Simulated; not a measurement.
# MgTl (slab): what the fields show

Input file:

```
crystal:
  lattice:
    - [3.6936144371, 0.0, 0.0]
    - [0.0, 3.6936144371, 0.0]
    - [0.0, 0.0, 24.2340360926]
  atoms:
    - { symbol: Tl, position: [0.5, 0.5, 0.3094820843] }
    - { symbol: Mg, position: [0.0, 0.0, 0.3856892506] }
    - { symbol: Tl, position: [0.5, 0.5, 0.4618964169] }
    - { symbol: Mg, position: [0.0, 0.0, 0.5381035831] }
    - { symbol: Tl, position: [0.5, 0.5, 0.6143107494] }
    - { symbol: Mg, position: [0.0, 0.0, 0.6905179157] }
basis:
  ecutwfc: 420
kpoints:
  mp_grid: { grid: [9, 9, 1] }
hamiltonian:
  xc: pbe
scf:
  occupations: { method: gaussian, width: 0.1 }
output:
  forces: true
  eigenvalues: true
  write_density: true
  write_potential: true
  elf: true
  volumetric_format: npy
relax:
  adjacent_minimum: "off"
  f_tol: 0.02
  max_steps: 60
efield:
  axis: 3
  dipole_correction: true
  ramp_width: 0.04
```

Command:

```sh
dft run input.yaml --threads 2 --pin off --max-ram 5632MiB --backend cpu --events-out ev --progress --plain --runs-dir out
```

The fields are those of the relaxed geometry.

Computed without spin polarisation.

The calculation used DFT PBE, scalar-relativistic, plane waves, PAW.

In a PAW calculation such maps are meaningful between the atoms, not at the nuclei.

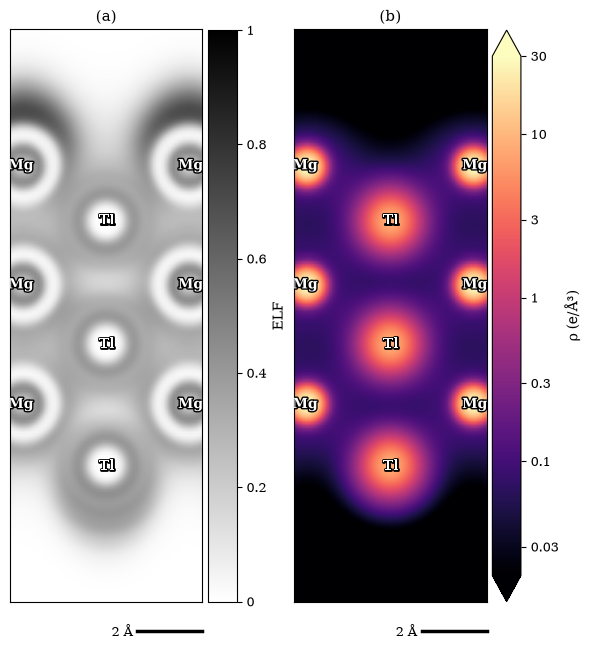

Figure 1. (a) electron localisation function; (b) valence charge density (pseudo) on the (11̄0) plane of the calculation cell, a cut from vacuum to vacuum.

**What do the fields say about this system?**

- The section cuts through Tl and Mg sites.
- Mg–Tl (3.11 Å): the density is about 0.15 e/Å³ at the midpoint, with its minimum of 0.11 e/Å³ about 1.2 Å from Mg; the ELF is about 0.40 at the midpoint.
- Mg–Tl (3.18 Å): the density is about 0.14 e/Å³ at the midpoint, with its minimum of 0.1 e/Å³ about 1.2 Å from Mg; the ELF is about 0.35 at the midpoint.
- Mg–Tl (3.23 Å): the density is about 0.12 e/Å³ at the midpoint, with its minimum of 0.1 e/Å³ about 1.3 Å from Mg; the ELF is about 0.30 at the midpoint.
- Mg–Tl (3.28 Å): ρ at the midpoint is about 0.12 e/Å³, with its minimum of 0.09 e/Å³ about 1.2 Å from Mg; the ELF is about 0.35 at the midpoint.
- The density dies away to nearly zero in the vacuum.

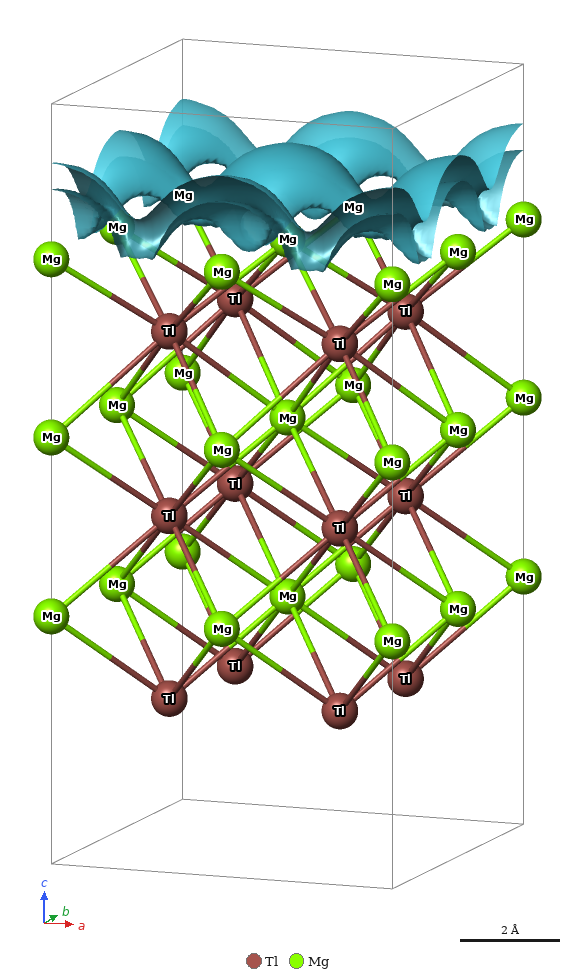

Figure 2. Isosurface of the electron localisation function at 0.55 (cyan), seen slightly off an axis. Core shells and regions of very low density are left out. Sticks mark near contacts.

**Describe the localisation domains.**

At this value the surface marks out sheets that run through the cell in two directions, counted in one cell of 6 atoms. Counts are for one cell; the picture repeats the cell along the surface.

**Metal or insulator at this level of theory?**

It has no gap at the Fermi level in this calculation.

Timing: the PBE relaxation behind this (6 atoms in its input) needed 41 s of wall time on 2 threads of Arm Neoverse V1, with a peak memory of 0.56 GiB. The host was shared with other jobs. The program was a development build.
